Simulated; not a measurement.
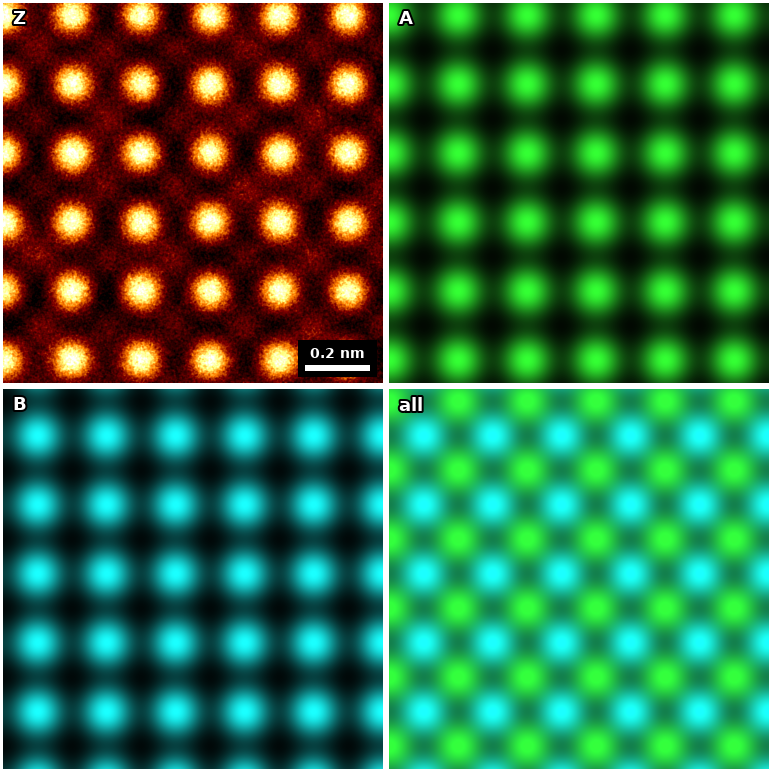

SiC (F-43m, No. 216) along [001]. Panel Z: Simulated incoherent Z contrast: every atom adds Z^1.8 spread by a probe of 0.99 Å full width; channelling and multiple scattering are left out. The probe carries 15 % of its weight in a tail 2.5 times as wide. Shot noise and the speckle of an amorphous layer were added. The other panels are simulated element maps (the number of atoms of one element along the beam, blurred by 1.3 Å; each on its own scale, no channelling); the last overlays them. Model: the end point of a relaxation with DFT PBEsol, scalar-relativistic, plane waves, PAW.

```
Si C
1.0
     4.35684    0.00000    0.00000
     0.00000    4.35684    0.00000
     0.00000    0.00000    4.35684
Si C
4 4
Cartesian
  0.0000 0.0000 0.0000
  0.0000 2.1784 2.1784
  2.1784 0.0000 2.1784
  2.1784 2.1784 0.0000
  1.0892 1.0892 3.2676
  1.0892 3.2676 1.0892
  3.2676 1.0892 1.0892
  3.2676 3.2676 3.2676
```

**Which element does each lettered map show?**

A: Si, B: C. The projected cell (2.18 × 2.18 Å, 90°) holds 2 columns: 1 of Si and 1 of C. No column is shared by two of the mapped elements.

The PBEsol cell relaxation behind this (2 atoms in its input) took 2.2 s of wall time on one thread of Arm Neoverse V2, with a peak memory of 0.27 GiB. Launch command: `dft run input.yaml --threads 1 --pin off --max-ram 4096MiB --backend cpu --events-out ev --progress --plain --runs-dir out`. The host was shared with other jobs. The program was a development build.
